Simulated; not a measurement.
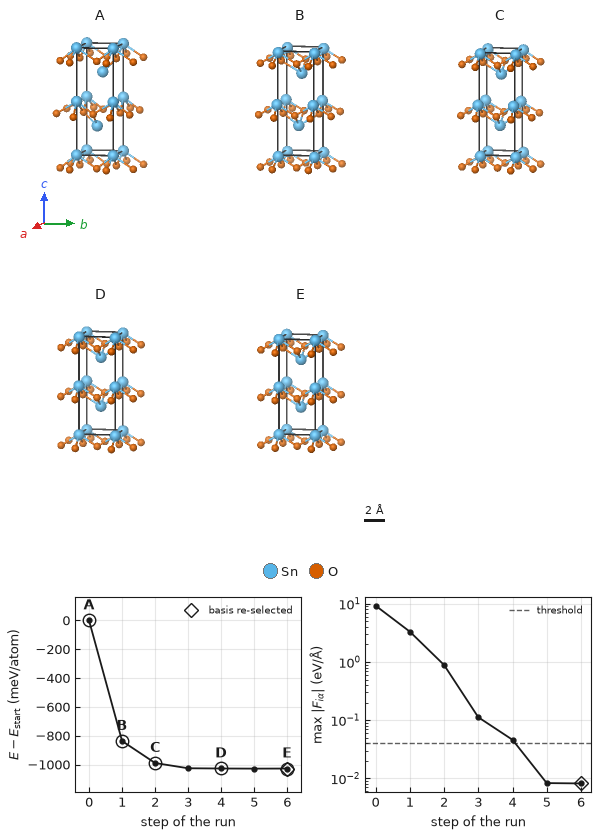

Frames of a relaxation of crystalline SnO (built on the database_36 type) (coarse preliminary run), marked on the history of the run. A ball-and-stick model of the cell of the calculation, seen slightly off an axis.

Case: structure reported for this formula (Cmc2_1, No. 36).

All numbers below come from an electronic-structure code, DFT r2SCAN, scalar-relativistic, plane waves, PAW. Settings: plane-wave cutoff 500 eV; k-point mesh 4 × 4 × 2; occupations gaussian; smearing width 0.1 eV; no spin polarisation; cell and atoms relaxed; force threshold 0.04 eV/Å; at most 70 steps.

What happens along the run?

Answer. The energy falls by 1027 meV per atom in 5 accepted moves (6 points after the start). The largest force component goes from 9.3 to 0.0082 eV/Å. Pressure: 7.06 GPa at the start and 0.04 GPa at the end. At 1 point the geometry stayed and the basis and grid were re-selected for the new cell (energy shift of 0.5 meV per atom at most each time). The largest moves relative to the cell, 0.38 Å, are those of O atoms. Largest moves by element: O 0.38 Å, Sn 0.33 Å. Cell: a = b 3.799 → 3.808 Å (+0.2 %), c 11.120 → 9.872 Å (−11.2 %), γ 97.7° → 90.0°. Volume −10.0 %. Some distances before and after: O–O 1.800 → 2.692 Å, O–Sn 2.765 → 2.223 Å, O–Sn 2.527 → 2.223 Å, O–Sn 1.992 → 2.223 Å. New near contacts form: O–Sn (2.77 → 2.22 Å). Bond angles that change, for instance: Sn–O–Sn 127.7° → 105.5°, Sn–O–Sn 108.3° → 117.8°, O–Sn–O 108.3° → 117.8°. The space group (tolerance 0.01 Å) goes from Cmc2_1 (No. 36) to Cmce (No. 64). The run took 85 s on 4 threads of Arm Neoverse N1 (shared host), peak memory 0.78 GiB. Energy changes below include the shifts from bases selected anew. From step 0 to 1: O atoms move most (0.19 Å), volume −3.5 %, energy −836 meV per atom. From step 1 to 2: Sn atoms move most (0.12 Å), volume −3.5 %, energy −152 meV per atom. From step 2 to 4: Sn atoms move most (0.15 Å), volume −1.0 %, energy −38.0 meV per atom. From step 4 to 6: Sn atoms move most (0.03 Å), volume −2.3 %, energy −0.4 meV per atom.
